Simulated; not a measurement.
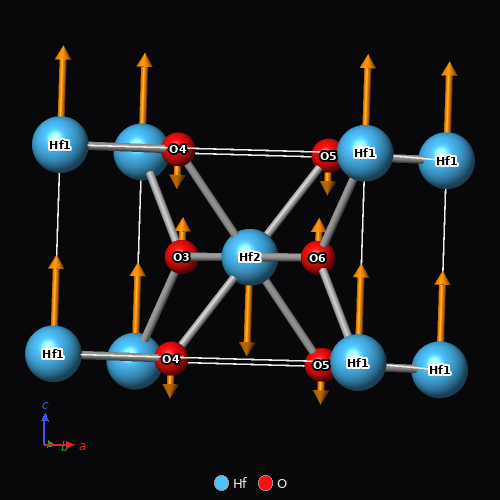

The system is HfO₂ (P4_2/mnm, No. 136; 6 atoms in the cell); the picture shows the reference structure; orange arrows give the pattern of the mode. The energy is mapped over a normal mode and a strain (zone-centre modes of the 6-atom cell of this scan) (x along [1 0 0], y along [0 1 0], z along [0 0 1] of the conventional cell). The first coordinate is: amplitude of mode 4 (90 cm⁻¹), largest displacement in the unstrained cell; the second: equal normal strain along x, y and z. Nothing is relaxed (the pattern is fixed in fractional coordinates). Grid: 7 × 7 points; 28 points were computed and 21 follow by symmetry. Points are written as (first, second). Energies: eV per cell, counted from the lowest grid point. The calculation used DFT PBE, scalar-relativistic, plane waves, PAW. Settings: cutoff 520 eV, k-mesh 6×6×8 in the order of the run's cell vectors, gaussian smearing 0.05 eV, no spin polarisation.

Its coordinates:

```
CELL_PARAMETERS angstrom
4.88122 0.00000 0.00000
0.00000 4.88122 0.00000
0.00000 0.00000 3.23789
ATOMIC_POSITIONS crystal
Hf 0.00000 0.00000 0.00000
Hf 0.50000 0.50000 0.50000
O 0.19482 0.80518 0.50000
O 0.30518 0.30518 0.00000
O 0.69482 0.69482 0.00000
O 0.80518 0.19482 0.50000
```

Range: amplitude of mode 4 (90 cm⁻¹), largest displacement in the unstrained cell from −0.203 to 0.203 Å; equal normal strain along x, y and z from −2.50 to 2.50 %.

Q: Predict the map.

A: The lowest grid point is at (0.000 Å, 0.00 %). No other kind of well shows on this grid. The highest grid point, (−0.203 Å, −2.50 %), lies 0.616 eV above the lowest. The gap on the k-mesh is 3.9 eV at the lowest point and runs from 3.6 to 4.4 eV over the map.

| second ↓, first → | −0.203 | −0.135 | −0.068 | 0.000 | 0.068 | 0.135 | 0.203 |
| --- | --- | --- | --- | --- | --- | --- | --- |
| 2.50 | 0.459 | 0.349 | 0.287 | 0.268 | 0.287 | 0.349 | 0.459 |
| 1.67 | 0.331 | 0.211 | 0.144 | 0.123 | 0.144 | 0.211 | 0.331 |
| 0.83 | 0.257 | 0.127 | 0.054 | 0.031 | 0.054 | 0.127 | 0.257 |
| 0.00 | 0.244 | 0.104 | 0.025 | 0.000 | 0.025 | 0.104 | 0.244 |
| −0.83 | 0.296 | 0.145 | 0.060 | 0.033 | 0.060 | 0.145 | 0.296 |
| −1.67 | 0.419 | 0.257 | 0.166 | 0.137 | 0.166 | 0.257 | 0.419 |
| −2.50 | 0.616 | 0.443 | 0.346 | 0.315 | 0.346 | 0.443 | 0.616 |

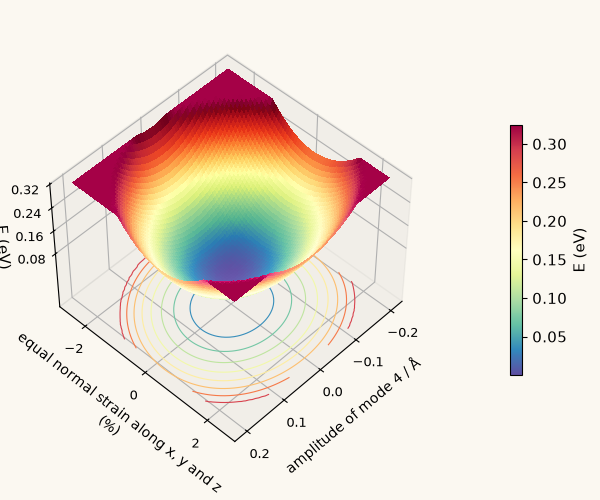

Drawn: a relief with its contours projected below, the highest walls cut off. Between grid points the surface is interpolated.

The whole map (28 points run) took 12 min on 2 threads of Arm Neoverse N1 (shared host).

PAW datasets: the set soft_1.
